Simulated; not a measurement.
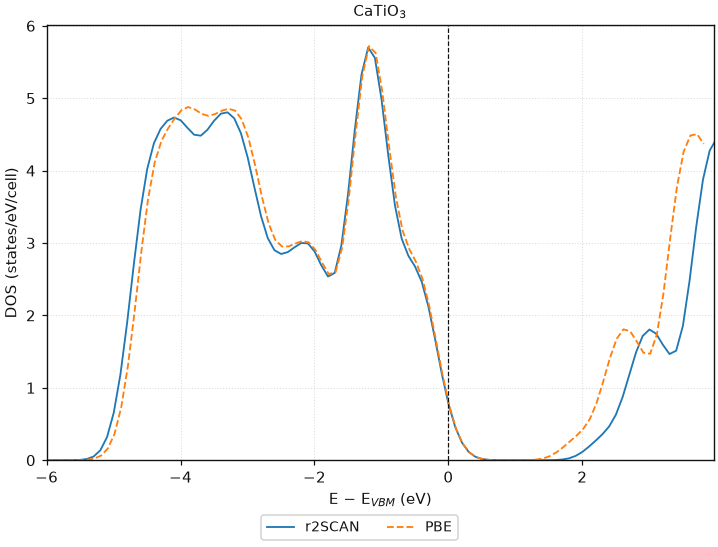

Total densities of states of CaTiO₃, space group Cmmm, 5 atoms in the primitive cell, relaxed with r2SCAN, then under +2.69 % uniaxial y strain (a = 3.90 Å, b = 3.90 Å, c = 3.85 Å, α = 90.00°, β = 90.00°, γ = 91.52°), by two methods on the same cell. The DOS curves are built from the levels of the k mesh with Gaussians 0.55 eV wide, which also blur the band edges; ripples of that width can come from the mesh. Each is counted from its own valence-band top.

### What changes from one method to the other?

r2SCAN gives a gap of 2.20 eV and PBE gives a gap of 1.82 eV.

Settings. r2SCAN: built-in PAW set, no spin polarisation, no spin-orbit coupling, 6×6×6 k mesh, 500 eV cutoff, fixed occupations. PBE: built-in PAW set, no spin polarisation, no spin-orbit coupling, 6×6×6 k mesh, 420 eV cutoff, Fermi-Dirac smearing of 0.02 eV.

Gaps are the smallest over all k points computed. The cell is at −5 GPa in r2SCAN and −0 GPa in PBE. LDA, GGA and most meta-GGA functionals understate gaps. r2SCAN: the PAW data sets were made with another functional.

Wall-clock times with 5 atoms in the input: PBE single point, 1.4 s; r2SCAN single point, 3.5 s. They ran on 4 threads of Arm Neoverse V2. Each time covers all that its run computed. The hosts were shared, so the times are rough. The program was a development build.
